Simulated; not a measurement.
# Geometry relaxation, with input and output: TiB (part 2 of 2)

The same run, continued: TiB (F-43m, 2 atoms in the cell); DFT r2SCAN, scalar-relativistic, plane waves, PAW, no spin polarisation; cutoff 500 eV, 14×14×14 k-mesh, Gaussian smearing of 0.1 eV. The structure derives from an entry of the Crystallography Open Database.

Geometry of the input (Å; fractional positions):
```
0.0000  2.4742  2.4742
2.4742  0.0000  2.4742
2.4742  2.4742  0.0000
Ti 0.7500  0.7500  0.7500
B  0.0000  0.0000  0.0000
```

```
basis re-selected at this cell: Δ(F+E_penalty+E_count) = -3.566e-5 eV, ΔP = +0.001 GPa vs the last step (what re-selecting the basis moved, of the pressure what is left beyond the Pulay correction that the steps carried, after the strain that the cell walked since its last selection, with what the two solves' SCF thresholds leave and, on support functions, any second-order correction that the steps lacked; it is no measure of the basis error at this ecutwfc). This SCF's stress stands 1.90e-3 GPa from its target on what of the cell is left free (relax.cell.stress_tol is 5.00e-2 GPa) and its largest allowed force component is 3.42e-16 eV/Å (relax.f_tol is 5.00e-3 eV/Å): within both
SCF converged after 5 iterations
Free energy (F): -2659.558730 eV
Harris-Foulkes:  -2659.558730 eV  (|F-HF|=8.19e-12)
Internal energy: -2659.550318 eV  (E = F + TS)
E sigma→0 (E₀):  -2659.554524 eV
Entropy (-TS):   -0.008412 eV (-4.206 meV/atom)
Fermi energy:    8.253091 eV
--- Per-component energies (eV) ---
  E_band       = -213.009917
  E_kinetic    = 317.665830
  E_local      = -1061.663003  (includes V_loc(G=0)·N_el)
  E_nonlocal   = 20.893162
  E_hartree    = 426.925832
  E_xc         = -122.547569
  E_vxc        = -171.422600  (∫ρ·V_xc dr)
  E_paw        = -1137.022388  (= ΣΔE_a)
  E_vpaw       = -183.304469  (= ΣTr[D̂ρ^β])
  E_aug_tail   = 0.000088  (compensation charges beyond the density's cutoff)
  E_vtau       = 10.969364  (kinetic-family band-sum trace: ∫τ·v_τ [+ j·A + Jᵃ·Aᵃ] dr)
  E_ewald      = -1103.530371
  E_core_change = -0.271899  (= ΣΔE_core)
  E_smearing   = -0.008412  (= −TS)
  E_closure    = 0.000000  (closes the sum)
  Σ components = -2659.558730   (vs F -2659.558730, Δ=0.00e0)
--- Forces (eV/Å), atoms counted from 1 ---
  atom   1  Ti     0.00000000    -0.00000000    -0.00000000
  atom   2  B     -0.00000000     0.00000000     0.00000000
  max |Σ_I F_I| component: 4.63e-16 eV/Å
--- Stress (GPa, compression-positive) ---
        0.001896      -0.000000      -0.000000
       -0.000000       0.001896      -0.000000
       -0.000000      -0.000000       0.001896
  P = ⅓ Tr σ = 0.0019 GPa (0.019 kbar)
--- Band table (eV; the first three rows and the last of 104) ---
  k-point 0: bands = ["-50.1972", "-25.3639", "-25.3639", "-25.3639", "0.0091", "7.1954", "7.1954", "7.1954", "10.7150", "10.7150", "16.9989", "17.1627"]
  k-point 1: bands = ["-50.1965", "-25.3707", "-25.3649", "-25.3649", "0.0962", "7.1243", "7.2315", "7.2315", "10.6891", "10.6891", "16.7536", "17.0959"]
  k-point 2: bands = ["-50.1947", "-25.3897", "-25.3679", "-25.3679", "0.3497", "6.9324", "7.3289", "7.3289", "10.6339", "10.6339", "15.9688", "16.8913"]
  k-point 103: bands = ["-50.1796", "-25.4662", "-25.4432", "-25.4176", "3.1026", "6.1779", "7.9777", "8.8670", "9.1856", "10.7158", "11.8784", "12.6244"]
--- Relaxed structure (3 steps of the walk, 3 accepted, 1 SCFs on fresh bases) ---
  F+E_penalty+E_count = -2659.55872985 eV   max|allowed force component| = 3.423e-16 eV/Å   (the final SCF, on the basis selected at the relaxed cell)
  cell:  # Å, volume = 30.3851 Å³
    - [8.91690105756727e-35, 2.4767207268491243, 2.4767207268491243]
    - [2.4767207268491243, -7.897826650988169e-34, 2.4767207268491243]
    - [2.4767207268491243, 2.4767207268491243, 2.7132856075169014e-33]
  atoms:
    - { symbol: Ti, position: [0.7499999999999999, 0.7499999999999999, 0.7499999999999999] }
    - { symbol: B, position: [-3.883910011699045e-34, -7.865120482981372e-35, -1.2892310894783895e-34] }
```

Trajectory as extended XYZ (Å, eV, eV/Å), 4 frames, from step=1 to step=4
```
2
Lattice="0.0000 2.4742 2.4742 2.4742 0.0000 2.4742 2.4742 2.4742 0.0000" Properties=species:S:1:pos:R:3:forces:R:3 step=1 energy=-2659.55863 pressure_GPa=0.32
Ti    3.7113    3.7113    3.7113    0.0000   0.0000   0.0000
B     0.0000    0.0000    0.0000    0.0000   0.0000   0.0000
2
Lattice="0.0000 2.4761 2.4761 2.4761 0.0000 2.4761 2.4761 2.4761 0.0000" Properties=species:S:1:pos:R:3:forces:R:3 step=2 energy=-2659.55870 pressure_GPa=0.08
Ti    3.7142    3.7142    3.7142    0.0000   0.0000   0.0000
B     0.0000    0.0000    0.0000    0.0000   0.0000   0.0000
2
Lattice="0.0000 2.4767 2.4767 2.4767 0.0000 2.4767 2.4767 2.4767 0.0000" Properties=species:S:1:pos:R:3:forces:R:3 step=3 energy=-2659.55869 pressure_GPa=0.00
Ti    3.7151    3.7151    3.7151    0.0000   0.0000   0.0000
B     0.0000    0.0000    0.0000    0.0000   0.0000   0.0000
2
Lattice="0.0000 2.4767 2.4767 2.4767 0.0000 2.4767 2.4767 2.4767 0.0000" Properties=species:S:1:pos:R:3:forces:R:3 step=4 energy=-2659.55873 pressure_GPa=0.00
Ti    3.7151    3.7151    3.7151    0.0000   0.0000   0.0000
B     0.0000    0.0000    0.0000    0.0000   0.0000   0.0000
```

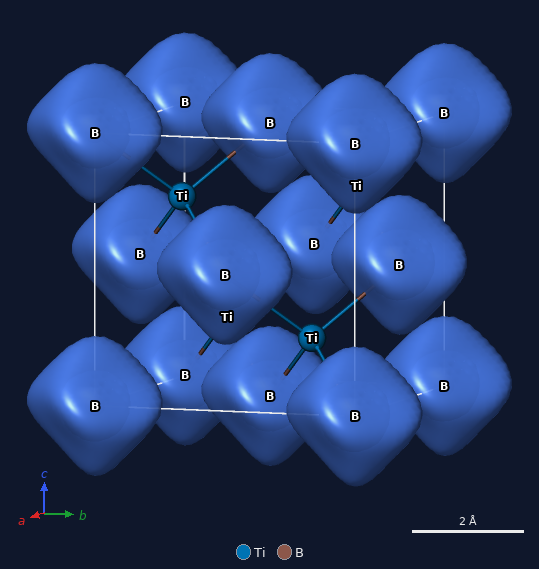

Isosurface of the ELF at 0.7 (blue), seen slightly off an axis. Only the valence region is drawn (cores and ρ < 0.01 e/Å³ removed). Sticks mark near contacts. The outline is the cell set on symmetry axes. Profiles from the grid: Ti–B (2.14 Å): the ELF is about 0.35 at the midpoint. The plotted fields are those of the smooth pseudo-waves, so they aren't physical inside the PAW spheres.

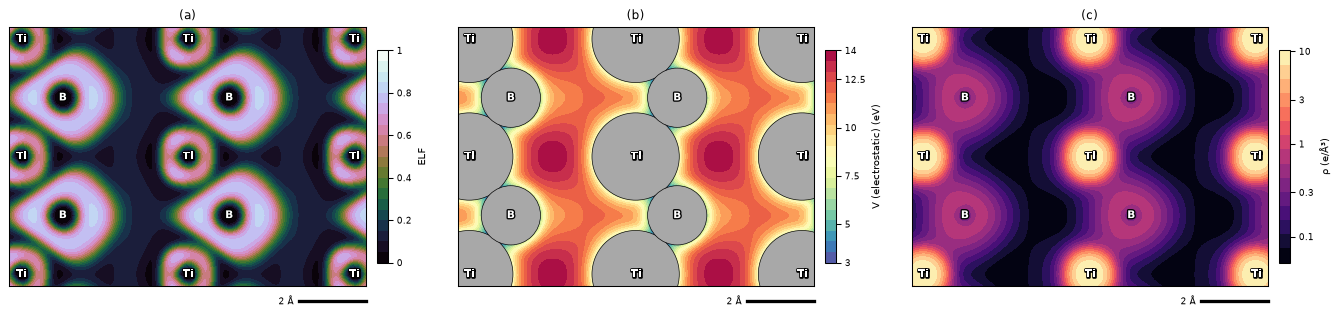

(a) ELF; (b) electrostatic potential energy of an electron; (c) valence charge density (pseudo) on the (110) plane of the conventional cell. Grey discs, where drawn, cover atomic cores. Ti–B (2.14 Å): the density is about 0.53 e/Å³ at the midpoint; the ELF is about 0.35 at the midpoint. Away from the nuclei the density in this plane falls to 0.05 e/Å³ at its lowest. The strong features right at Ti lie inside the PAW spheres (semicore, d or f shells) and say nothing about bonding. Outside the cores the potential energy rises away from the atoms and is highest about 2.1 Å from the nearest atoms; outside the discs it spans about 10 eV, and its zero is arbitrary.

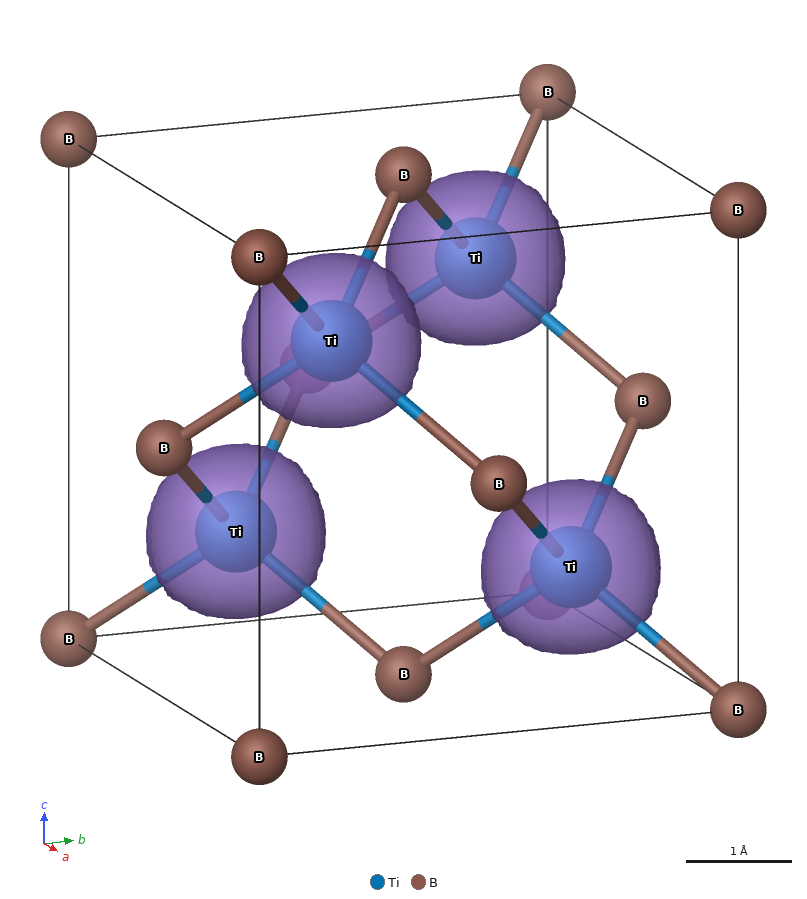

Isosurface of the valence electron density at 0.8 e/Å³ (purple), seen slightly off an axis. Sticks mark near contacts. The outline is the cell set on symmetry axes. At this value the density breaks into separate islands; it holds about 55 % of the electrons treated as valence (semicore included). It is pinched off along the Ti–B (2.14 Å) contacts. On the grid the lowest density along these lines, outside the cores, is 0.52 e/Å³ (Ti–B, 2.14 Å).

Key numbers

- outcome: converged
- space group (tolerance 0.01 Å): F-43m (216)
- electrons treated: 15
- free energy: −2659.5587 eV
- Fermi energy: 8.253 eV
- gap on the k-point mesh: none (metallic)
- pressure: 0.00 GPa
- final volume: 30.39 Å³
- largest force (length of the vector) at the end: under 0.001 eV/Å
- final cell: a = 3.503 Å, b = 3.503 Å, c = 3.503 Å, α = 60.00°, β = 60.00°, γ = 60.00°
- wall time: 37 s
- peak memory: 0.51 GiB

Hardware: one thread of AMD EPYC 7R43 (Zen 3). The host was shared, and the program was a development build.
